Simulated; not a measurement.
# Calculations on MoP and related structures

### Relaxation

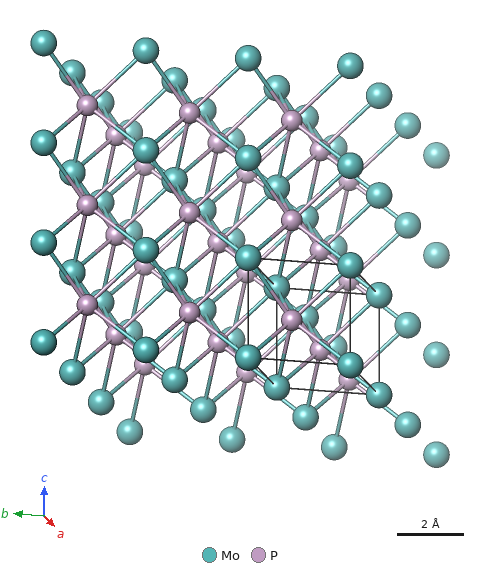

Starting structure of a crystal of MoP (set up in P-6m2). The picture is a ball-and-stick view of the cell of the calculation, repeated 3 × 3 × 3 with one cell outlined, seen from a free direction.

These are results of DFT PBE, scalar-relativistic, plane waves, PAW, not measurements.

Input file:
```yaml
crystal:
  lattice:
    - [3.2230000535, 0.0, 0.0]
    - [-1.6115000268, 2.7911999227, 0.0]
    - [0.0, 0.0, 3.191]
  atoms:
    - { symbol: Mo, position: [0.0, 0.0, 0.0] }
    - { symbol: P, position: [0.3333333333, 0.6666666667, 0.5] }
basis:
  ecutwfc: 420
kpoints:
  mp_grid: { grid: [18, 18, 14] }
hamiltonian:
  xc: pbe
scf:
  occupations: { method: gaussian, width: 0.1 }
output:
  forces: true
  stress: true
  eigenvalues: true
  write_density: true
  write_potential: true
  elf: true
  volumetric_format: npy
relax:
  adjacent_minimum: "off"
  f_tol: 0.005
  max_steps: 80
  cell: { stress_tol: 0.05 }
```

Launched with:
```bash
dft run input.yaml --threads 4 --pin off --max-ram 10240MiB --backend cpu --events-out ev --progress --plain --runs-dir out
```

Q: Where does the relaxation end?

A: The atoms keep their places relative to the cell (all moves are under 0.005 Å). Cell: a = b 3.223 → 3.241 Å (+0.6 %), c 3.191 → 3.195 Å (+0.1 %). Volume +1.3 %. Among the contacts that change: Mo1–P2 2.451 → 2.460 Å. The space group stays P-6m2 (No. 187). Over 2 accepted moves (3 points after the start) the energy falls by 1.5 meV per atom. All forces vanish by symmetry, so only the cell relaxes. Pressure: 2.69 GPa at the start and −0.01 GPa at the end. The SCF was repeated once at an unchanged geometry on a basis and grid sized afresh for the cell, which shifted the energy by less than 0.05 meV per atom at most. The run took 47 s on 4 threads of Intel(R) Xeon(R) Processor @ 2.50GHz (Skylake/Cascade Lake), on a shared host, peak memory 0.51 GiB.

### Relaxation

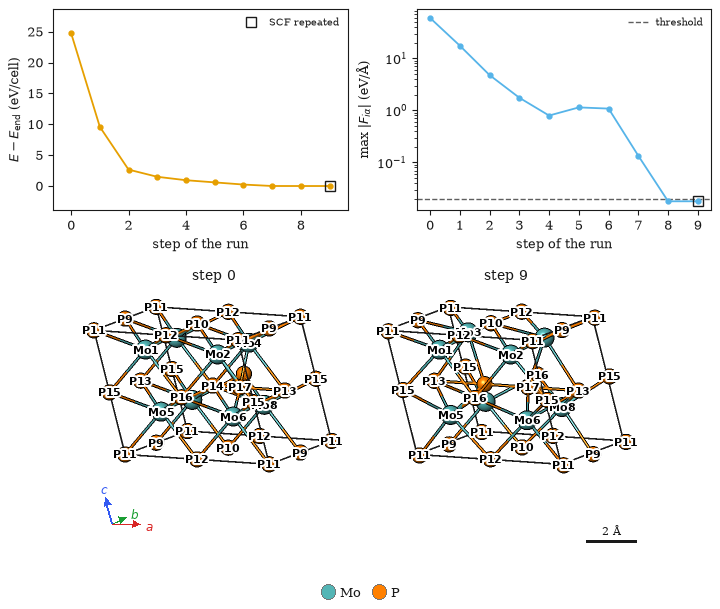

First and last geometry of a relaxation of a defect cell of composition Mo8P9, with the history of the run. Style: ball-and-stick. Shown: the cell of the calculation (origin shifted), slightly off an axis.

Case: P interstitial, charge +0, atoms relaxed.

Level of theory: DFT PBE, scalar-relativistic, plane waves, PAW. Set-up: plane-wave cutoff 420 eV; k-point mesh 4 × 4 × 4; occupations gaussian; smearing width 0.1 eV; no spin polarisation; atoms relaxed in a fixed cell; force threshold 0.02 eV/Å; at most 60 steps.

Read the history and describe the run.

It converged. After 8 accepted moves (9 points after the start) the energy has fallen by 24.752 eV per cell of the calculation. The largest force component goes from 60 to 0.018 eV/Å. 1 step only repeated the SCF at the same geometry. The atom that moves furthest is a P atom (0.88 Å along −a). By element the largest moves are P 0.88 Å, Mo 0.32 Å. The cell stays as it was. Among the contacts that change: P–P 3.195 → 2.229 Å, Mo–P 2.460 → 3.387 Å, Mo–P 1.420 → 2.218 Å, Mo–P 3.094 → 3.790 Å. Bonds break, among them: Mo–P (2.46 → 3.39 Å). Among the angles between lasting bonds that change: Mo–P–Mo 159.2° → 109.8°, P–P–P 132.7° → 179.7°, Mo–P–P 153.0° → 109.2°.

| step | E − E(0), meV/atom | largest force component, eV/Å | note |
| --- | --- | --- | --- |
| 0 | 0.00 | 59.9003 |  |
| 1 | -892.15 | 17.5665 |  |
| 2 | -1299.61 | 4.7777 |  |
| 3 | -1368.09 | 1.7519 |  |
| 4 | -1400.68 | 0.7963 |  |
| 5 | -1421.40 | 1.1421 |  |
| 6 | -1441.98 | 1.0834 |  |
| 7 | -1455.76 | 0.1341 |  |
| 8 | -1455.99 | 0.0179 |  |
| 9 | -1455.99 | 0.0179 | same geometry, SCF repeated |

Limits of the set-up: the periodic images lie only 6.4 Å apart, so the values are limited by the cell's size.

### Path

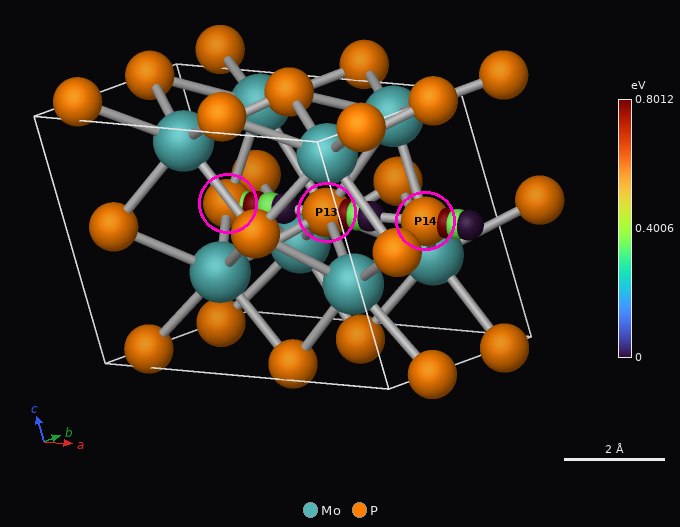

A nudged-elastic-band calculation for a defect cell of composition Mo8P9 (17 atoms in the cell). Images are numbered from 0 (start) to 4 (end). The start is drawn whole; smaller spheres mark the moving atoms (P) in the later images, joined by lines and coloured by the energy of the image relative to the start. The picture is a ball-and-stick view of the simulation cell (origin moved), seen slightly off an axis. The atoms that move most are ringed. Bonds to atoms that aren't drawn are left out.

Computed with DFT PBE, scalar-relativistic, plane waves, PAW.

Input file:
```yaml
crystal:
  lattice:
    - [0.0, 0.0, -6.3904533199]
    - [6.482086214, 1.0e-10, 0.0]
    - [-3.241043107, -5.6136513309, 0.0]
  atoms:
    - { symbol: Mo, position: [0.5033740638, 0.4998700184, 0.0001474846] }
    - { symbol: Mo, position: [-0.0033573282, 0.4998015592, 0.0001208742] }
    - { symbol: Mo, position: [0.4848574672, 0.0199179242, 0.0402128566] }
    - { symbol: Mo, position: [0.0152164587, 0.0197008228, 0.0399603224] }
    - { symbol: Mo, position: [0.484749357, 0.4598668818, 0.480091589] }
    - { symbol: Mo, position: [0.0153336497, 0.4594827389, 0.4799232202] }
    - { symbol: Mo, position: [0.4847328459, 0.019951474, 0.4800772869] }
    - { symbol: Mo, position: [0.0152283681, 0.0196747804, 0.480155445] }
    - { symbol: P, position: [0.2499430278, 0.8154316823, 0.1577604029] }
    - { symbol: P, position: [0.7500868472, 0.8371217963, 0.16880474] }
    - { symbol: P, position: [0.2500607675, 0.3420263828, 0.1577494188] }
    - { symbol: P, position: [0.7499995664, 0.3310696487, 0.1687654819] }
    - { symbol: P, position: [0.2499026351, 0.8333456435, 0.6665457925] }
    - { symbol: P, position: [0.5986351702, 0.8333210232, 0.666831316] }
    - { symbol: P, position: [0.2500100279, 0.3421879108, 0.6846156212] }
    - { symbol: P, position: [0.7500004336, 0.3310724179, 0.6627740385] }
    - { symbol: P, position: [-0.0989319319, 0.8325514004, 0.6665520144] }
basis:
  ecutwfc: 420
  xc_grid: 2
kpoints:
  mp_grid: { grid: [4, 4, 4], shift: [0.0, 0.0, 0.0] }
hamiltonian:
  xc: pbe
scf:
  occupations: { method: gaussian, width: 0.1 }
output:
  forces: true
neb:
  images: 3
  f_tol: 0.05
  max_iterations: 70
  order_check: false
  final_atoms:
    - { symbol: Mo, position: [0.4966259362, 0.4998700184, 0.0001474846] }
    - { symbol: Mo, position: [0.0033573282, 0.4998015592, 0.0001208742] }
    - { symbol: Mo, position: [0.5151425328, 0.0199179242, 0.0402128566] }
    - { symbol: Mo, position: [-0.0152164587, 0.0197008228, 0.0399603224] }
    - { symbol: Mo, position: [0.515250643, 0.4598668818, 0.480091589] }
    - { symbol: Mo, position: [-0.0153336497, 0.4594827389, 0.4799232202] }
    - { symbol: Mo, position: [0.5152671541, 0.019951474, 0.4800772869] }
    - { symbol: Mo, position: [-0.0152283681, 0.0196747804, 0.480155445] }
    - { symbol: P, position: [0.2499131528, 0.8371217963, 0.16880474] }
    - { symbol: P, position: [0.7500569722, 0.8154316823, 0.1577604029] }
    - { symbol: P, position: [0.2500004336, 0.3310696487, 0.1687654819] }
    - { symbol: P, position: [0.7499392325, 0.3420263828, 0.1577494188] }
    - { symbol: P, position: [0.4013648298, 0.8333210232, 0.666831316] }
    - { symbol: P, position: [0.7500973649, 0.8333456435, 0.6665457925] }
    - { symbol: P, position: [0.2499995664, 0.3310724179, 0.6627740385] }
    - { symbol: P, position: [0.7499899721, 0.3421879108, 0.6846156212] }
    - { symbol: P, position: [0.0989319319, 0.8325514004, 0.6665520144] }
```

Command:
```bash
dft run input.yaml --threads 4 --pin off --max-ram 10240MiB --backend cpu --events-out ev --progress --plain --runs-dir out
```

Describe the path and its energy.

Answer. A P atom travels furthest, 1.26 Å from end to end, along +a, on a straight line. It doesn't move alone: P (0.97 Å), P (0.97 Å) move with it. The two ends have the same energy, and the highest point, image 2, lies 0.80 eV above the start. The band is converged.

Limits of the set-up: the periodic images lie only 6.4 Å apart, so the values are limited by the cell's size.

Cost: 8.4 min on 4 threads of Intel(R) Xeon(R) Processor @ 2.50GHz (Skylake/Cascade Lake), with other jobs on the host, peak memory 2.5 GiB.
